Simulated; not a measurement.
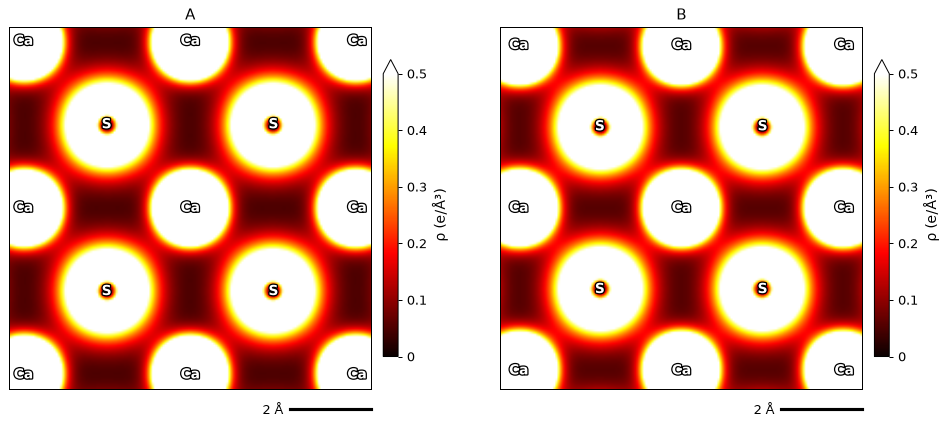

CaS. The valence electron density of two cells that differ in size, on the (101) plane of each (indices in the axes of the calculation cell), at one length scale and on one colour scale: A has 24.1 Å³ an atom and B 22.4.

Method: DFT, PBE, PAW with the program's default frozen-core files, scalar-relativistic.

Core electrons are frozen (PAW), and the valence fields are smoothed inside the atomic spheres.

The larger cell:

```
Ca S
1.0
     0.00000    2.88961    2.88961
     2.88961    0.00000    2.88961
     2.88961    2.88961    0.00000
Ca S
1 1
Direct
  0.00000 0.00000 0.00000
  0.50000 0.50000 0.50000
```

The smaller cell: a = 3.987 Å, b = 3.987 Å, c = 3.987 Å, α = 60.00°, β = 60.00°, γ = 60.00°.

What changes from the larger cell to the smaller?

Answer. From the larger cell to the smaller, the shortest Ca–S contact goes from 2.89 to 2.82 Å, and the density at its midpoint from 0.18 to 0.21 e/Å³; the pressure goes from −1.9 to 2.4 GPa; the Kohn–Sham gap goes from 2.5 eV to 2.4 eV.

Two timed runs behind this (inputs of 2 atoms) took 1.6 s of wall time each, on one thread of Intel Xeon Platinum 8488C (Sapphire Rapids). Launch command: `dft run input.yaml --threads 1 --pin off --max-ram 2048MiB --backend cpu --events-out ev --progress --plain --runs-dir out`. The hosts were shared, and the program was a development build.
